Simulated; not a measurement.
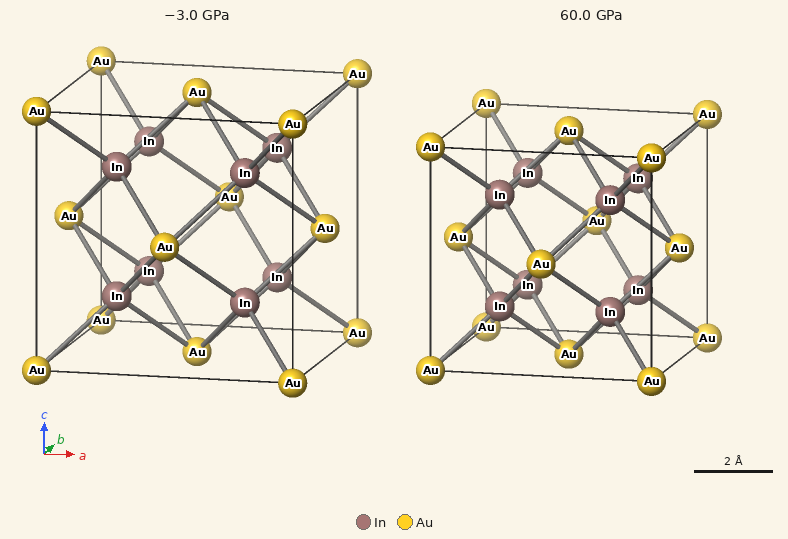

A crystal of In$_{2}$Au (set up in Fm-3m), relaxed (cell and atoms) at several target pressures. The picture shows the first and the last member. The picture is a ball-and-stick view of the conventional cell (4 times the calculation's cell), seen slightly off an axis. Lengths and directions refer to the drawn axes.

Computed with an electronic-structure code: DFT PBE, scalar-relativistic, plane waves, PAW. Settings: plane-wave cutoff 420 eV; k-point mesh 12 × 12 × 12; occupations gaussian; smearing width 0.1 eV; no spin polarisation; cell and atoms relaxed; force threshold 0.008 eV/Å.

```csv
pressure (GPa),volume (Å³/atom),a (Å)
−3.0,26.796,6.851
0.0,25.004,6.695
3.0,23.785,6.584
8.0,22.348,6.449
15.0,?,?
30.0,19.254,6.136
60.0,17.202,5.910
```

**Fill in the missing row.**

Murnaghan's form V = V₀(1 + B′P/B₀)^(−1/B′), with V₀ = 25.004 Å³ from the row at zero pressure, fits the other rows with B₀ = 52.3 GPa and B′ = 5.25 (largest miss 0.063 Å³). At 15.0 GPa it gives 25.004 × (1 + 5.25 × 15.0/52.3)^(−1/5.25) = 20.990 Å³ per atom. The calculation gives 21.017 Å³/atom (a = 6.318 Å). The estimate is 0.027 Å³/atom too low. From the first member to the last: Au–In 2.967 → 2.559 Å.

The whole series:

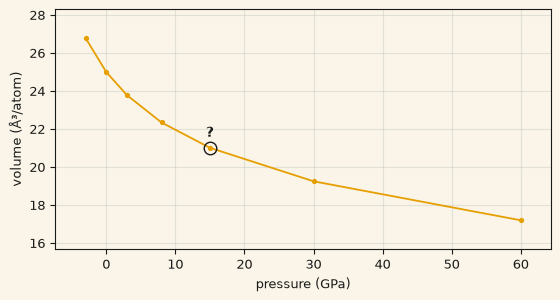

Run times: 7 of the runs behind this (inputs of 3 atoms) took 9 to 35 s of wall time each (median 29 s), on 1 to 2 threads of Arm Neoverse V2 (where recorded). Of these: PBE cell relaxation, 9 s on 2 threads. Some hosts were shared with other jobs. The program was a development build.
